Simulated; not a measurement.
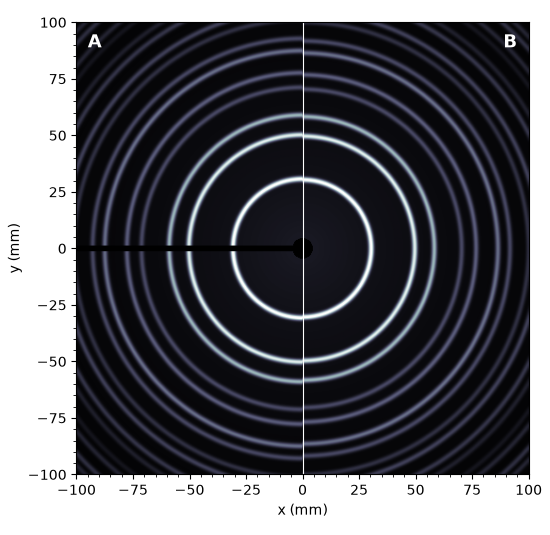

Simulated X-ray powder rings on a flat area detector normal to the beam: λ = 0.1665 Å, sample-to-detector distance 620 mm, axes in mm from the beam centre, beam polarised horizontally, for a fine-grained powder without texture. Kinematic intensities with B = 1.0 Å² for all atoms, without absorption; brightness goes as intensity to the power 0.6, clipped at the top. Reflections closer than the ring width show as one ring. The left and right halves show two different samples, each scaled to its strongest ring.

Both are Ge in Fd-3m, with cells of different size. Origins: A, the input geometry of an electronic-structure calculation (not necessarily at equilibrium); B, coordinates from a relaxation with the program, DFT, BLYP, plane waves (420 eV) with PAW, scalar-relativistic.

Q: Which half has the larger cell, and by how much?

A: Half B: the volume of B is 3.5 % larger than that of A, and a larger cell draws the rings inwards on average.
A: a = 5.826 Å, b = 5.826 Å, c = 5.826 Å, α = 90.00°, β = 90.00°, γ = 90.00°; 111 at 30.7 mm (d = 3.36 Å), 220 at 50.2 mm (d = 2.06 Å), 311 at 59.0 mm (d = 1.757 Å), 400 at 71.2 mm (d = 1.457 Å).
B: a = 5.894 Å, b = 5.894 Å, c = 5.894 Å, α = 90.00°, β = 90.00°, γ = 90.00°; 111 at 30.4 mm (d = 3.40 Å), 220 at 49.7 mm (d = 2.08 Å), 311 at 58.3 mm (d = 1.777 Å), 400 at 70.4 mm (d = 1.473 Å).

Of two timed runs behind this (inputs of 2 atoms), the shorter took 0.93 s of wall time and the longer 0.98 s, on 4 threads (processor not recorded). For example: BLYP relaxation, 0.98 s. The program was a development build.
